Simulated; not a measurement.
## Band-structure calculation, with input and output: Zn3N2 (part 2 of 2)

Continued. System: Zn3N2 (Ia-3, 40 atoms in the cell). Method: DFT PBE, scalar-relativistic, plane waves, PAW, no spin polarisation; cutoff 420 eV, 6×6×6 k-mesh, Gaussian smearing of 0.1 eV. The structure derives from a Materials Project entry.

### The program's output, continued
```
  k-point 0: bands = ["-5.5715", "-4.5610", "-4.5610", "-4.5167", "-4.5167", "-4.5167", "-4.5023", "-4.5023", "-4.5023", "-4.3681", ... 74 levels left out ..., "3.4759", "3.4759", "3.4759", "3.5124", "3.5506", "3.5506", "3.5602", "3.5602", "3.5602", "3.5639", "3.5639", "3.5639", "3.6395", "3.6478", "3.6478", "3.6478", "3.6789", "3.6789", "3.6789", "3.7047", "3.7209", "3.7209", "3.7209", "3.7337", "3.7337", "3.7337", "3.7443", "3.7443", "3.7443",
      "3.7573", "3.7592", "3.7592", "3.7880", "3.7880", "3.7880", "3.7931", "3.7931", "3.7931", "3.8406", "3.8406", "3.8406", "3.8409", "3.8409", "3.8409", "3.9570", "3.9570", "4.0112", "4.0148", "4.0148", "4.0148", "4.0391", "4.0391", "5.3077", "5.3077", "5.3077", "5.4861", "5.4861", "5.4861", "5.4895", "5.4895", "5.4895", "5.5173", "5.5173", "5.6878", "5.6878", "5.6878", "5.7396", "6.6437", "6.6437",
      "6.6437", "6.7990", "6.8384", "6.8384", "6.8384", "6.8682", "6.8682", "6.9568", "6.9568", "6.9568", "7.2907", "7.2907", "7.2907", "7.4918", "7.4918", "7.4918", "8.5261", "8.5261", "8.5261", "8.6402", "8.6846", "8.6846", "8.7278", "8.7278", "8.7278", "8.8493", "8.8493", "8.8493", "9.2692", "9.5638", "9.5638", "9.5638", "11.7245", "11.7245", "12.3433", "13.6652", "13.6878", "13.6878", "13.6878", "13.8113",
      "13.8113", "13.8113", "13.9118", "13.9118", "13.9118", "13.9181", "13.9181", "14.2866", "14.2866", "14.2866", "14.6873", "14.6873", "15.1244", "15.1244", "15.1244", "15.1567", "15.1567", "15.1567", "16.0579", "16.0579", "16.1752", "16.1752", "16.1752", "16.1909", "16.1909", "16.1909", "16.7599", "17.0409", "17.0409", "17.0409", "17.1394", "17.1456", "17.1456", "17.1456", "17.8100", "17.8100", "17.8100", "18.6518", "18.6518", "18.6518",
      "19.1819", "19.1819", "19.1819", "19.2985", "19.2985", "19.6599", "19.6599", "19.6599", "20.4391", "20.4391", "20.4391", "20.5632", "20.5632", "20.5632", "20.9056", "20.9056", "20.9056", "20.9523", "21.3950", "21.3950", "21.9000", "21.9000", "21.9000", "22.0527", "22.0686", "22.0686", "22.0686", "22.1745", "22.1745", "22.1745", "22.4297", "23.0655", "23.0655", "23.2162", "23.2162", "23.2162", "23.3660", "23.3660", "23.3660", "23.7556",
      "23.7556", "23.7556", "24.1721", "24.6365", "24.6365", "24.8034", "24.8034", "24.8034", "25.8079", "25.8079", "25.8079"]
  k-point 1: bands = ["-5.5275", "-4.7156", "-4.6323", "-4.6163", "-4.5583", "-4.5351", "-4.4596", "-4.4317", "-4.3976", "-4.3246", ... 74 levels left out ..., "3.4872", "3.4891", "3.5217", "3.5226", "3.5339", "3.5415", "3.5483", "3.5632", "3.5661", "3.5784", "3.5879", "3.5912", "3.6317", "3.6392", "3.6486", "3.6614", "3.6724", "3.6727", "3.6865", "3.6972", "3.7029", "3.7174", "3.7208", "3.7300", "3.7334", "3.7345", "3.7421", "3.7488", "3.7495",
      "3.7595", "3.7668", "3.7674", "3.7750", "3.7797", "3.7982", "3.8220", "3.8233", "3.8254", "3.8387", "3.8455", "3.8489", "3.8556", "3.8815", "3.8879", "3.9621", "3.9814", "4.0092", "4.0210", "4.0231", "4.0247", "4.0359", "4.0452", "5.0713", "5.1183", "5.1492", "5.1544", "5.3156", "5.3871", "5.3939", "5.4894", "5.5458", "5.5582", "5.5606", "5.7247", "5.7588", "5.8391", "6.0464", "6.3357", "6.6190",
      "6.6570", "6.7249", "6.8114", "6.8345", "6.8735", "6.9258", "7.0404", "7.0466", "7.1186", "7.1449", "7.3809", "7.4930", "7.5241", "7.5854", "7.6100", "7.6669", "8.2812", "8.3581", "8.3752", "8.4780", "8.5206", "8.5596", "8.5771", "8.6852", "8.7247", "8.7763", "8.8636", "8.8916", "9.0116", "9.4803", "9.5450", "10.1398", "11.9024", "11.9398", "12.5216", "13.0462", "13.3148", "13.3424", "13.3985", "13.4116",
      "13.7993", "13.8343", "13.9220", "13.9424", "14.0060", "14.1131", "14.1618", "14.4472", "14.4548", "14.5342", "14.7073", "14.8299", "14.8679", "14.9813", "15.0471", "15.3280", "15.5460", "15.5571", "15.9094", "16.0469", "16.1062", "16.2263", "16.2387", "16.2853", "16.4017", "16.5035", "16.7411", "16.9234", "17.0979", "17.1021", "17.2181", "17.3298", "17.3795", "17.4472", "17.7407", "17.7563", "17.7709", "18.2108", "18.6766", "18.7429",
      "19.1048", "19.1228", "19.1465", "19.2480", "19.2831", "19.4268", "19.5094", "19.6582", "20.0982", "20.2119", "20.3130", "20.3411", "20.4152", "20.5720", "20.6441", "20.6774", "20.7405", "20.8889", "21.0355", "21.4881", "21.5621", "21.5731", "21.8134", "21.8711", "21.9036", "22.0979", "22.3649", "22.3692", "22.3726", "22.6506", "22.7234", "22.9683", "22.9693", "23.1200", "23.2803", "23.3425", "23.4449", "23.5195", "23.6127", "23.8433",
      "24.0099", "24.0664", "24.2962", "24.2970", "24.4644", "24.8550", "24.8944", "24.9462", "25.4143", "25.6627", "25.8278"]
  k-point 2: bands = ["-5.4000", "-4.9627", "-4.6985", "-4.6919", "-4.5925", "-4.5851", "-4.3961", "-4.3488", "-4.3125", "-4.2624", ... 74 levels left out ..., "3.4811", "3.4927", "3.4972", "3.5225", "3.5356", "3.5510", "3.5664", "3.5810", "3.5843", "3.5924", "3.6065", "3.6068", "3.6277", "3.6393", "3.6423", "3.6530", "3.6656", "3.6710", "3.6815", "3.6968", "3.7019", "3.7034", "3.7044", "3.7158", "3.7252", "3.7356", "3.7451", "3.7539", "3.7539",
      "3.7590", "3.7687", "3.7746", "3.7883", "3.7979", "3.8091", "3.8157", "3.8478", "3.8520", "3.8635", "3.8972", "3.9022", "3.9083", "3.9556", "3.9676", "3.9718", "3.9974", "4.0261", "4.0331", "4.0512", "4.0629", "4.0967", "4.1228", "4.6902", "4.7429", "4.7933", "4.9553", "5.0459", "5.2821", "5.2913", "5.5606", "5.6287", "5.6351", "5.6619", "5.7825", "5.8295", "5.8745", "5.9567", "6.1978", "6.5676",
      "6.7657", "6.7733", "6.8187", "6.9410", "7.0080", "7.0313", "7.0883", "7.1566", "7.2360", "7.3076", "7.5266", "7.7724", "7.9131", "7.9217", "7.9391", "7.9421", "8.0686", "8.0999", "8.1118", "8.1659", "8.1992", "8.2719", "8.3034", "8.3919", "8.6974", "8.7659", "8.8064", "8.8316", "9.2109", "9.2490", "9.4885", "10.8334", "12.2773", "12.3701", "12.4216", "12.8196", "12.8278", "12.9324", "12.9325", "12.9739",
      "13.5332", "13.5644", "13.8140", "13.9496", "14.0218", "14.1386", "14.1440", "14.6372", "14.6865", "14.7022", "14.8704", "14.9013", "15.0516", "15.1114", "15.4718", "15.6485", "15.7013", "15.7260", "15.9296", "16.1246", "16.1789", "16.2234", "16.5498", "16.5507", "16.7813", "16.7975", "16.8757", "16.9891", "17.1534", "17.2886", "17.4230", "17.4467", "17.4979", "17.5942", "17.6623", "17.7476", "17.8420", "18.0054", "18.6296", "18.8693",
      "18.9386", "18.9924", "19.0266", "19.0280", "19.1324", "19.2217", "19.2252", "19.4892", "19.7082", "19.8869", "19.8986", "20.0142", "20.0780", "20.1999", "20.3571", "20.4568", "20.5985", "20.6346", "20.8747", "21.1482", "21.1867", "21.3122", "21.3728", "21.4285", "21.9062", "22.0272", "22.0495", "22.5707", "22.5709", "22.6286", "22.8391", "22.9962", "23.0725", "23.2621", "23.2969", "23.5586", "23.6647", "23.6778", "23.9206", "23.9968",
      "24.1625", "24.1636", "24.4786", "24.6670", "24.7732", "24.9064", "25.0401", "25.2866", "25.3127", "25.7791", "26.1167"]
  k-point 17: bands = ["-4.9100", "-4.9100", "-4.9100", "-4.8497", "-4.8497", "-4.8497", "-4.4334", "-4.4334", "-4.4334", "-4.2314", ... 74 levels left out ..., "3.5050", "3.5415", "3.5566", "3.5566", "3.5566", "3.5715", "3.5715", "3.5715", "3.6285", "3.6285", "3.6357", "3.6357", "3.6459", "3.6459", "3.6459", "3.6686", "3.6742", "3.6742", "3.6742", "3.7179", "3.7179", "3.7179", "3.7337", "3.7337", "3.7498", "3.7498", "3.7498", "3.7581", "3.7581",
      "3.7581", "3.7711", "3.7711", "3.7711", "3.7791", "3.7791", "3.7791", "3.7881", "3.8081", "3.8081", "3.9359", "3.9393", "3.9393", "3.9393", "3.9608", "3.9611", "3.9611", "3.9611", "4.0108", "4.0108", "4.0108", "4.2699", "4.2699", "4.2699", "4.5382", "4.5382", "4.5382", "5.7403", "5.7403", "5.8496", "5.8496", "5.8496", "5.8972", "5.8972", "5.9463", "5.9463", "5.9463", "6.0467", "6.1250", "6.1250",
      "6.1250", "6.3835", "6.3956", "6.3956", "6.3956", "6.7960", "6.7960", "6.7960", "7.0019", "7.0019", "7.0019", "8.2827", "8.2827", "8.2827", "8.3014", "8.3045", "8.3045", "8.3045", "8.3416", "8.3416", "8.4208", "8.4208", "8.4255", "8.6800", "8.6800", "8.6800", "8.8941", "8.8941", "8.8941", "8.9604", "8.9604", "12.0674", "12.0674", "12.0674", "12.3162", "12.3339", "12.3339", "12.3339", "12.3799", "12.3799",
      "12.3799", "14.0455", "14.0455", "14.0455", "14.4870", "14.4870", "14.4870", "15.4165", "15.4165", "15.4165", "15.5993", "15.5993", "15.5993", "15.8130", "15.8130", "15.8130", "16.2580", "16.4102", "16.4102", "16.4209", "16.4209", "16.6856", "16.6856", "16.6856", "16.8113", "16.8113", "16.8113", "17.1259", "17.2073", "17.2724", "17.2724", "17.2724", "17.5384", "17.5384", "17.5384", "18.1554", "18.1554", "18.1554", "18.1590", "18.1590",
      "18.1590", "18.3439", "18.3439", "18.4473", "18.4473", "18.4473", "18.6889", "18.6889", "18.6889", "19.4193", "19.4193", "19.4552", "19.5560", "19.5560", "19.5560", "19.6449", "19.6449", "19.7136", "19.7136", "19.7136", "19.7166", "21.3949", "21.3949", "21.3949", "22.2764", "23.0129", "23.0129", "23.0129", "23.0147", "23.0147", "23.0198", "23.0198", "23.0198", "23.2330", "23.2330", "24.1508", "24.4085", "24.5733", "24.5733", "24.5733",
      "24.9071", "24.9071", "25.0509", "25.0509", "25.0509", "26.3253", "26.3253", "26.3253", "26.9450", "26.9450", "26.9450"]
--- Löwdin populations: 40 sites ---
  site symbol       q [e]
     0     Zn     10.7117
     1     Zn     10.7117
     2     Zn     10.7117
     3     Zn     10.7117
     4     Zn     10.7117
     5     Zn     10.7117
     6     Zn     10.7117
     7     Zn     10.7117
     8     Zn     10.7117
     9     Zn     10.7117
    10     Zn     10.7117
    11     Zn     10.7117
    12     Zn     10.7117
    13     Zn     10.7117
    14     Zn     10.7117
    15     Zn     10.7117
    16     Zn     10.7117
    17     Zn     10.7117
    18     Zn     10.7117
    19     Zn     10.7117
    20     Zn     10.7117
    21     Zn     10.7117
    22     Zn     10.7117
    23     Zn     10.7117
    24      N      6.6343
    25      N      6.6343
    26      N      6.6343
    27      N      6.6343
    28      N      6.6343
    29      N      6.6343
    30      N      6.6343
    31      N      6.6343
    32      N      6.6343
    33      N      6.6343
    34      N      6.6343
    35      N      6.6343
    36      N      6.6425
    37      N      6.6425
    38      N      6.6425
    39      N      6.6425
  spilling = 0.012874 (of n_electrons = 368.000000)
```

### File populations.tsv
```
# site	symbol	l	j	q
# orbitals = lowdin
# n_electrons = 368.000000
# spilling = 0.012874
0	Zn	0_4S	-	0.750040
0	Zn	2_3D	-	9.961654
1	Zn	0_4S	-	0.750040
1	Zn	2_3D	-	9.961654
2	Zn	0_4S	-	0.750040
2	Zn	2_3D	-	9.961654
3	Zn	0_4S	-	0.750040
3	Zn	2_3D	-	9.961654
4	Zn	0_4S	-	0.750040
4	Zn	2_3D	-	9.961654
5	Zn	0_4S	-	0.750040
5	Zn	2_3D	-	9.961654
6	Zn	0_4S	-	0.750040
6	Zn	2_3D	-	9.961654
7	Zn	0_4S	-	0.750040
7	Zn	2_3D	-	9.961654
8	Zn	0_4S	-	0.750040
8	Zn	2_3D	-	9.961654
9	Zn	0_4S	-	0.750040
9	Zn	2_3D	-	9.961654
10	Zn	0_4S	-	0.750040
10	Zn	2_3D	-	9.961654
11	Zn	0_4S	-	0.750040
11	Zn	2_3D	-	9.961654
12	Zn	0_4S	-	0.750040
12	Zn	2_3D	-	9.961654
13	Zn	0_4S	-	0.750040
13	Zn	2_3D	-	9.961654
14	Zn	0_4S	-	0.750040
14	Zn	2_3D	-	9.961654
15	Zn	0_4S	-	0.750040
15	Zn	2_3D	-	9.961654
16	Zn	0_4S	-	0.750040
16	Zn	2_3D	-	9.961654
17	Zn	0_4S	-	0.750040
17	Zn	2_3D	-	9.961654
18	Zn	0_4S	-	0.750040
18	Zn	2_3D	-	9.961654
19	Zn	0_4S	-	0.750040
19	Zn	2_3D	-	9.961654
20	Zn	0_4S	-	0.750040
20	Zn	2_3D	-	9.961654
21	Zn	0_4S	-	0.750040
21	Zn	2_3D	-	9.961654
22	Zn	0_4S	-	0.750040
22	Zn	2_3D	-	9.961654
23	Zn	0_4S	-	0.750040
23	Zn	2_3D	-	9.961654
24	N	0_2S	-	1.794012
24	N	1_2P	-	4.840293
25	N	0_2S	-	1.794012
25	N	1_2P	-	4.840293
26	N	0_2S	-	1.794012
26	N	1_2P	-	4.840293
27	N	0_2S	-	1.794012
27	N	1_2P	-	4.840293
28	N	0_2S	-	1.794012
28	N	1_2P	-	4.840293
29	N	0_2S	-	1.794012
29	N	1_2P	-	4.840293
30	N	0_2S	-	1.794012
30	N	1_2P	-	4.840293
31	N	0_2S	-	1.794012
31	N	1_2P	-	4.840293
32	N	0_2S	-	1.794012
32	N	1_2P	-	4.840293
33	N	0_2S	-	1.794012
33	N	1_2P	-	4.840293
34	N	0_2S	-	1.794012
34	N	1_2P	-	4.840293
35	N	0_2S	-	1.794012
35	N	1_2P	-	4.840293
36	N	0_2S	-	1.809304
36	N	1_2P	-	4.833227
37	N	0_2S	-	1.809304
37	N	1_2P	-	4.833227
38	N	0_2S	-	1.809304
38	N	1_2P	-	4.833227
39	N	0_2S	-	1.809304
39	N	1_2P	-	4.833227
```

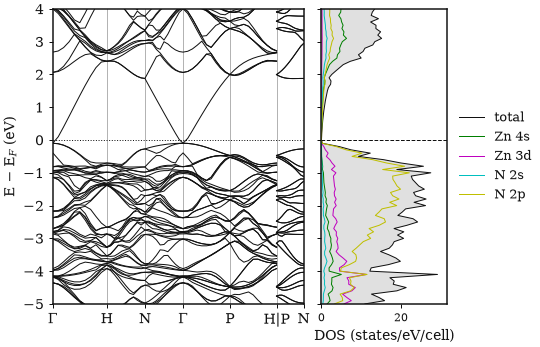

Fig. 1: Band structure along Γ–H–N–Γ–P–H|P–N and density of states (projected on Löwdin-orthogonalised atomic shells), with energies from the Fermi level. Bands cross the Fermi level: a metal at this level of theory.

Run time: the PBE single point behind this (40 atoms in its input) took 3.7 min of wall time on 8 threads of Arm Neoverse V2, with a peak memory of 8.4 GiB. Launch command: `dft run input.yaml --threads 8 --pin off --max-ram 22528MiB --backend cpu --events-out ev --progress --plain --runs-dir out`. The host was shared with other jobs. The program was a development build.
